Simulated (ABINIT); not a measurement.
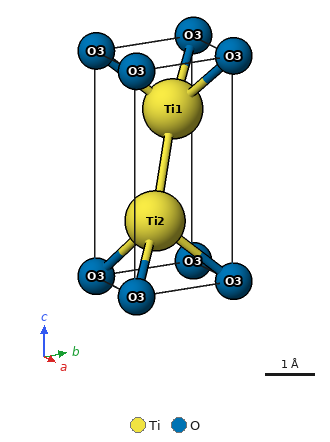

**Figure 1.** The structure (ball-and-stick view of the cell of the calculation, seen slightly off an axis; atoms are numbered from 1 in the order of the input). An atom can appear more than once, as a periodic image.

# Ti2O: single-point calculation

- system: Ti2O (P1, 3 atoms in the cell)
- method: Kohn-Sham DFT of a periodic cell, PBEsol, PseudoDojo NC SR PBEsol v0.4.1 standard, no spin polarisation (ABINIT 10.8.3)

The structure derives from an entry of the Crystallography Open Database.

**Log**
```
.Version 10.8.3 of ABINIT
 Symmetries : space group P1 (#  1); Bravais aP (primitive triclinic)
================================================================================
 Values of the parameters that define the memory need of the present run
     intxc =       0    ionmov =       0      iscf =       7    lmnmax =       6
     lnmax =       6     mgfft =      54  mpssoang =       3    mqgrid =    3001
     natom =       3  nloc_mem =       1    nspden =       1   nspinor =       1
    nsppol =       1      nsym =       1    n1xccc =    2501    ntypat =       2
    occopt =       3   xclevel =       2
       mpw =        3070          nfft =       69984          nkpt =         304
================================================================================
================================================================================

--------------------------------------------------------------------------------
------------- Echo of variables that govern the present computation ------------
--------------------------------------------------------------------------------
 -outvars: echo values of preprocessed input variables --------
            acell      1.8897261259E+00  1.8897261259E+00  1.8897261259E+00 Bohr
              amu      4.78800000E+01  1.59994000E+01
          chkprim           0
      chksymtnons           0
             ecut      4.20000000E+01 Hartree
           enunit           1
                       outvar_i_n : Printing only first  50 k-points.
              ixc     -116133
                       outvar_i_n : Printing only first  50 k-points.
         kptrlatt       10    0    0      0   10    0      0    0    6
          kptrlen      5.34376754E+01
            natom           3
            nband          19
            ngfft          36      36      54
             nkpt         304
            nstep         100
             nsym           1
           ntypat           2
                       prtocc : prtvol=0, do not print more k-points.
           occopt           3
        prtebands           0
           prteig           0
           prtelf           1
           prtpot           1
         prtvclmb           1
           prtvha           1
            prtwf           0
            rprim      2.9194000000E+00  0.0000000000E+00  0.0000000000E+00
                      -1.4597000000E+00  2.5282745638E+00  0.0000000000E+00
                       0.0000000000E+00  0.0000000000E+00  4.7130000000E+00
          spgroup           1
           tolsym      1.00000000E-06
           tolvrs      1.00000000E-10
           tsmear      1.83746611E-03 Hartree
            typat      1  1  2
                       outvars : Printing only first  50 k-points.
           xangst      3.2803838100E-02  1.6729820333E+00  3.4364603850E+00
                       1.4610064315E+00  8.6781760265E-01  1.3370969520E+00
                       2.0500026800E-02  2.8498710883E-02  5.7734250000E-03
            xcart      6.1990269888E-02  3.1614778566E+00  6.4939689702E+00
                       2.7609020237E+00  1.6399375963E+00  2.5267470431E+00
                       3.8739436226E-02  5.3854758511E-02  1.0910192058E-02
             xred      3.4209100000E-01  6.6170900000E-01  7.2914500000E-01
                       6.7207000000E-01  3.4324500000E-01  2.8370400000E-01
                       1.2658000000E-02  1.1272000000E-02  1.2250000000E-03
            znucl       22.00000    8.00000

================================================================================

 chkinp: Checking input parameters for consistency.

================================================================================
== DATASET  1 ==================================================================

--- !DatasetInfo
iteration_state: {dtset: 1, }
dimensions: {natom: 3, nkpt: 304, mband: 19, nsppol: 1, nspinor: 1, nspden: 1, mpw: 3070, }
cutoff_energies: {ecut:  42.0, pawecutdg:  -1.0, }
electrons: {nelect:   3.00000000E+01, charge:   0.00000000E+00, occopt:   3.00000000E+00, tsmear:   1.83746611E-03, }
meta: {optdriver: 0, ionmov: 0, optcell: 0, iscf: 7, paral_kgb: 0, }
...

 Real(R)+Recip(G) space primitive vectors, cartesian coordinates (Bohr,Bohr^-1):
 R(1)=  5.5168665  0.0000000  0.0000000  G(1)=  0.1812623  0.1046518  0.0000000
 R(2)= -2.7584332  4.7777465  0.0000000  G(2)=  0.0000000  0.2093037  0.0000000
 R(3)=  0.0000000  0.0000000  8.9062792  G(3)=  0.0000000  0.0000000  0.1122803
 Unit cell volume ucvol=  2.3475339E+02 bohr^3
 Angles (23,13,12)=  9.00000000E+01  9.00000000E+01  1.20000000E+02 degrees

 getcut: wavevector=  0.0000  0.0000  0.0000  ngfft=  36  36  54
         ecut(hartree)=     42.000   => boxcut(ratio)=   2.07830

--- Pseudopotential description ------------------------------------------------
- pspini: atom type   1  psp file is ./Ti.upf
12 -116133 2 -1 1586                          pspcod,pspxc,lmax,lloc,mmax
     nproj     2     2     2

- pspini: atom type   2  psp file is ./O.upf
12 -116133 2 -1 936                           pspcod,pspxc,lmax,lloc,mmax
     nproj     2     2     1

   1.07302515E+03                                ecore*ucvol(ha*bohr**3)
--------------------------------------------------------------------------------

================================================================================

--- !BeginCycle
iteration_state: {dtset: 1, }
solver: {iscf: 7, nstep: 100, nline: 4, wfoptalg: 0, }
tolerances: {tolvrs: 1.00E-10, }
...

     iter   Etot(hartree)      deltaE(h)  residm     vres2
 ETOT  1  -134.99743326775    -1.350E+02 2.182E-01 5.206E+02
 ETOT  2  -134.82197505737     1.755E-01 5.155E-02 2.260E+03
 ETOT  3  -135.20616607841    -3.842E-01 9.030E-03 4.557E+01
 ETOT  4  -135.20992936220    -3.763E-03 9.893E-03 3.572E+01
 ETOT  5  -135.21268061169    -2.751E-03 3.717E-03 8.073E+00
 ETOT  6  -135.21338410690    -7.035E-04 6.128E-03 5.291E-01
 ETOT  7  -135.21344355199    -5.945E-05 2.033E-03 4.820E-02
 ETOT  8  -135.21345088902    -7.337E-06 4.016E-03 6.092E-03
 ETOT  9  -135.21345275066    -1.862E-06 1.339E-03 3.296E-04
 ETOT 10  -135.21345318412    -4.335E-07 4.082E-03 1.111E-04
 ETOT 11  -135.21345333939    -1.553E-07 1.320E-03 1.332E-06
 ETOT 12  -135.21345338859    -4.920E-08 2.779E-03 1.548E-05
 ETOT 13  -135.21345340868    -2.009E-08 1.080E-03 6.790E-07
 ETOT 14  -135.21345341550    -6.819E-09 1.487E-03 1.061E-06
 ETOT 15  -135.21345341822    -2.713E-09 8.729E-04 1.696E-09
 ETOT 16  -135.21345341921    -9.954E-10 1.079E-03 4.030E-08
 ETOT 17  -135.21345341961    -3.982E-10 7.621E-04 9.439E-09
 ETOT 18  -135.21345341977    -1.587E-10 8.733E-04 1.056E-09
 ETOT 19  -135.21345341983    -6.716E-11 6.567E-04 2.709E-09
 ETOT 20  -135.21345341986    -2.811E-11 6.350E-04 2.302E-09
 ETOT 21  -135.21345341987    -1.128E-11 5.004E-04 3.645E-09
 ETOT 22  -135.21345341988    -6.963E-12 5.132E-04 5.719E-09
 ETOT 23  -135.21345341989    -4.462E-12 5.384E-04 2.307E-09
 ETOT 24  -135.21345341989    -2.188E-12 4.672E-04 1.266E-09
 ETOT 25  -135.21345341989    -1.705E-12 5.987E-04 7.569E-10
 ETOT 26  -135.21345341989     5.116E-13 4.350E-04 4.205E-10
 ETOT 27  -135.21345341989    -9.095E-13 6.062E-04 2.078E-10
 ETOT 28  -135.21345341989    -1.364E-12 4.036E-04 1.417E-10
 ETOT 29  -135.21345341989     9.379E-13 5.565E-04 2.481E-11

 At SCF step   29       vres2   =  2.48E-11 < tolvrs=  1.00E-10 =>converged.

 Compute ELF
--------------------------------------------------------------------------------

 Compute kinetic energy density

 Compute gradient of the electron density
 Electron Localization Function (ELF) [min:0;max:1]
)     Maximum=    8.6605E-01  at reduced coord.    0.6667    0.3333    0.3889
)     Minimum=    4.0981E-04  at reduced coord.    0.6667    0.3333    0.2778
   Integrated=    8.4564E+01

--------------------------------------------------------------------------------
 End of ELF section

 Cartesian components of stress tensor (hartree/bohr^3)
  sigma(1 1)= -1.07020739E-04  sigma(3 2)=  9.54096058E-06
  sigma(2 2)= -8.98896815E-05  sigma(3 1)= -2.28925038E-06
  sigma(3 3)= -2.46863346E-04  sigma(2 1)=  1.18015179E-05

--- !ResultsGS
iteration_state: {dtset: 1, }
comment   : Summary of ground state results
lattice_vectors:
- [  5.5168665,   0.0000000,   0.0000000, ]
- [ -2.7584332,   4.7777465,   0.0000000, ]
- [  0.0000000,   0.0000000,   8.9062792, ]
lattice_lengths: [   5.51687,    5.51687,    8.90628, ]
lattice_angles: [ 90.000,  90.000, 120.000, ] # degrees, (23, 13, 12)
lattice_volume:   2.3475339E+02
convergence: {deltae:  9.379E-13, res2:  2.481E-11, residm:  5.565E-04, diffor: null, }
etotal    :  -1.35213453E+02
entropy   :   0.00000000E+00
fermie    :   4.35594726E-01
cartesian_stress_tensor: # hartree/bohr^3
- [ -1.07020739E-04,   1.18015179E-05,  -2.28925038E-06, ]
- [  1.18015179E-05,  -8.98896815E-05,   9.54096058E-06, ]
- [ -2.28925038E-06,   9.54096058E-06,  -2.46863346E-04, ]
pressure_GPa:   4.3521E+00
xred      :
- [  3.4209E-01,   6.6171E-01,   7.2915E-01, Ti]
- [  6.7207E-01,   3.4325E-01,   2.8370E-01, Ti]
- [  1.2658E-02,   1.1272E-02,   1.2250E-03,  O]
cartesian_forces: # hartree/bohr
- [ -1.46044473E-03,   3.95082716E-03,   1.99809053E-02, ]
- [  2.01426813E-03,  -6.61751478E-05,  -2.62351319E-02, ]
- [ -5.53823409E-04,  -3.88465201E-03,   6.25422658E-03, ]
force_length_stats: {min:   7.38326430E-03, max:   2.63124267E-02, mean:   1.80385809E-02, }
...

 Integrated electronic density in atomic spheres:
 ------------------------------------------------
 Atom  Sphere_radius  Integrated_density
    1        2.00000          9.56253629
    2        2.00000          9.55678258
    3        2.00000          6.30816665
================================================================================

 ----iterations are completed or convergence reached----

 Mean square residual over all n,k,spin=   14.408E-07; max=  55.647E-05
 reduced coordinates (array xred) for    3 atoms
       0.342091000000      0.661709000000      0.729145000000
       0.672070000000      0.343245000000      0.283704000000
       0.012658000000      0.011272000000      0.001225000000
 rms dE/dt=  1.0023E-01; max dE/dt=  2.3368E-01; dE/dt below (all hartree)
    1       0.008057188663     -0.022904569860     -0.177935771421
    2      -0.011112338147      0.005872412259      0.233677161128
    3       0.003055479935      0.017032217690     -0.055682137598

 cartesian coordinates (angstrom) at end:
    1      0.03280383810000     1.67298203333753     3.43646038500000
    2      1.46100643150000     0.86781760265153     1.33709695200000
    3      0.02050002680000     0.02849871088315     0.00577342500000

 cartesian forces (hartree/bohr) at end:
    1     -0.00146044472582     0.00395082716229     0.01998090532538
    2      0.00201426813465    -0.00006617514784    -0.02623513190573
    3     -0.00055382340883    -0.00388465201445     0.00625422658035
 frms,max,avg= 1.1371675E-02 2.6235132E-02  -1.997E-08 -1.572E-08 -2.218E-06 h/b

 cartesian forces (eV/Angstrom) at end:
    1     -0.07509908728771     0.20315970106431     1.02745946257640
    2      0.10357783200562    -0.00340286291988    -1.34906472402170
    3     -0.02847874471791    -0.19975683814443     0.32160526144530
 frms,max,avg= 5.8475503E-01 1.3490647E+00  -1.027E-06 -8.083E-07 -1.140E-04 e/A
 length scales=  1.889726125908  1.889726125908  1.889726125908 bohr
              =  1.000000000000  1.000000000000  1.000000000000 angstroms
 Fermi (or HOMO) energy (eV) =  11.85314   Average Vxc (eV)= -12.82376
 Eigenvalues (   eV  ) for nkpt= 304  k points:
 kpt#   1, nband= 19, wtk=  0.00167, kpt=  0.0000  0.0000  0.0000 (reduced coord)
 -45.02165  -44.84005  -21.88037  -21.09634  -21.08372  -20.98257  -20.97473  -20.95545
  -9.10444    4.19188    6.00124    6.05726    8.15297   11.47065   12.17207   12.34461
  12.39936   12.79967   12.90476
 prteigrs : prtvol=0 or 1, do not print more k-points.

--- !EnergyTerms
iteration_state     : {dtset: 1, }
comment             : Components of total free energy in Hartree
kinetic             :  5.81092672052681E+01
hartree             :  2.45801293276083E+01
xc                  : -2.15250740471859E+01
Ewald energy        : -1.04600695827938E+02
psp_core            :  4.57086104134065E+00
local_psp           : -9.47221632538753E+01
non_local_psp       : -1.62550596751759E+00
internal            : -1.35213181522300E+02
'-kT*entropy'       : -2.71897590541449E-04
total_energy        : -1.35213453419890E+02
total_energy_eV     : -3.67934550666160E+03
band_energy         : -1.32667966780816E+01
...

 Cartesian components of stress tensor (hartree/bohr^3)
  sigma(1 1)= -1.07020739E-04  sigma(3 2)=  9.54096058E-06
  sigma(2 2)= -8.98896815E-05  sigma(3 1)= -2.28925038E-06
  sigma(3 3)= -2.46863346E-04  sigma(2 1)=  1.18015179E-05

-Cartesian components of stress tensor (GPa)         [Pressure=  4.3521E+00 GPa]
- sigma(1 1)= -3.14865885E+00  sigma(3 2)=  2.80704752E-01
- sigma(2 2)= -2.64464574E+00  sigma(3 1)= -6.73520714E-02
- sigma(3 3)= -7.26297038E+00  sigma(2 1)=  3.47212645E-01

== END DATASET(S) ==============================================================
================================================================================

 -outvars: echo values of variables after computation  --------
            acell      1.8897261259E+00  1.8897261259E+00  1.8897261259E+00 Bohr
           etotal     -1.3521345342E+02
            fcart     -1.4604447258E-03  3.9508271623E-03  1.9980905325E-02
                       2.0142681346E-03 -6.6175147842E-05 -2.6235131906E-02
                      -5.5382340883E-04 -3.8846520144E-03  6.2542265804E-03
            rprim      2.9194000000E+00  0.0000000000E+00  0.0000000000E+00
                      -1.4597000000E+00  2.5282745638E+00  0.0000000000E+00
                       0.0000000000E+00  0.0000000000E+00  4.7130000000E+00
           strten     -1.0702073894E-04 -8.9889681507E-05 -2.4686334552E-04
                       9.5409605842E-06 -2.2892503761E-06  1.1801517916E-05
           xangst      3.2803838100E-02  1.6729820333E+00  3.4364603850E+00
                       1.4610064315E+00  8.6781760265E-01  1.3370969520E+00
                       2.0500026800E-02  2.8498710883E-02  5.7734250000E-03
             xred      3.4209100000E-01  6.6170900000E-01  7.2914500000E-01
                       6.7207000000E-01  3.4324500000E-01  2.8370400000E-01
                       1.2658000000E-02  1.1272000000E-02  1.2250000000E-03
 Calculation completed.
```

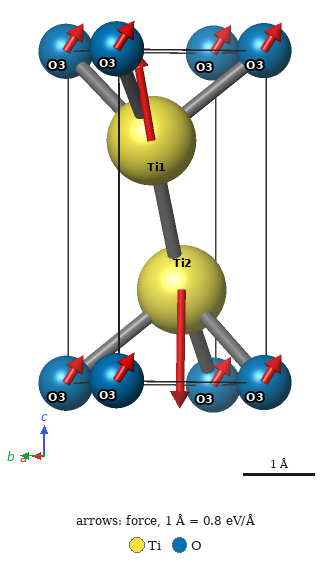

**Figure 2.** Forces on the atoms as red arrows (ball-and-stick view of the cell of the calculation, seen at an oblique angle; atoms are numbered from 1 in the order of the input). The largest act on Ti2 (1.35 eV/Å); Ti1 (1.05 eV/Å). The geometry is not a stationary point of this energy.

This output came from the following input.

**Input file**
```
# Pseudopotentials
pp_dirpath "./"
pseudos "Ti.upf, O.upf"

# Structure
acell 3*1.0 Angstrom
rprim
     2.9194000000     0.0000000000     0.0000000000
    -1.4597000000     2.5282745638     0.0000000000
     0.0000000000     0.0000000000     4.7130000000
ntypat 2
znucl 22 8
natom 3
typat 1 1 2
xred
     0.3420910000     0.6617090000     0.7291450000
     0.6720700000     0.3432450000     0.2837040000
     0.0126580000     0.0112720000     0.0012250000
chkprim 0
chksymtnons 0
tolsym 1.0e-6

# Plane-wave basis
ecut 42.0

# k points
kptopt 1
ngkpt 10 10 6
nshiftk 1
shiftk 0.0 0.0 0.0

# Exchange and correlation
ixc -116133

# Bands and occupations
nband 19
occopt 3
tsmear 0.05 eV

# SCF cycle
nstep 100
tolvrs 1.0e-10

# Output
iomode 3
prtwf 0
prteig 0
prtebands 0
enunit 1
prtden 1
prtvha 1
prtvclmb 1
prtpot 1
prtelf 1
```

Command:
```bash
abinit run.abi > log 2>&1
```

**Summary**

```csv
quantity,value
outcome,converged
space group (tolerance 0.01 Å),P1 (1)
electrons treated,30
free energy,−3679.3455 eV
Fermi energy,11.853 eV
gap on the k-point mesh,none (metallic)
pressure,4.35 GPa
largest force (length of the vector),1.353 eV/Å
hardware,"1 thread of Arm Neoverse V2, 24 GiB of memory available, shared host"
wall time,21 min
peak memory,0.34 GiB
```
